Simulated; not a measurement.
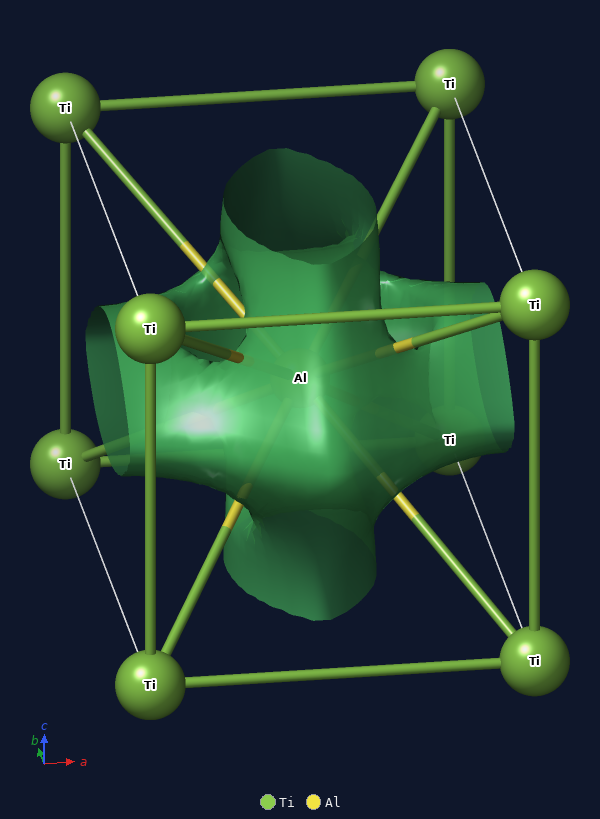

Figure. TiAl. Isosurface of the ELF at 0.6 (green), seen at an oblique angle. Core shells and regions of very low density are left out. Sticks mark near contacts.

Space group Pmm2; changed on purpose from its base cell (all Al atoms moved -0.050 Å, as atom 2 towards its neighbour atom 2 (Al) at 2.837 A); computed without spin polarisation.

The calculation used DFT r2SCAN, scalar-relativistic, plane waves, PAW.

Core electrons are frozen (PAW), and the valence fields are smoothed inside the atomic spheres.

Describe the localisation domains.

The ELF exceeds this value in sheets that run through the cell in two directions, counted in one cell of 2 atoms. Regions shared between cells count once. Profiles from the grid: Ti–Al (2.83 Å): the ELF is about 0.40 at the midpoint. Ti–Ti (2.84 Å): the ELF is about 0.30 at the midpoint.

Metal or insulator at this level of theory?

It has no gap at the Fermi level at this level of theory.

Cost: the r2SCAN single point behind this (2 atoms in its input) took 2 min (wall time) on one thread of Intel Xeon at 2.5 GHz (Skylake/Cascade Lake), with a peak memory of 0.7 GiB. The host was shared with other jobs. The program was a development build.
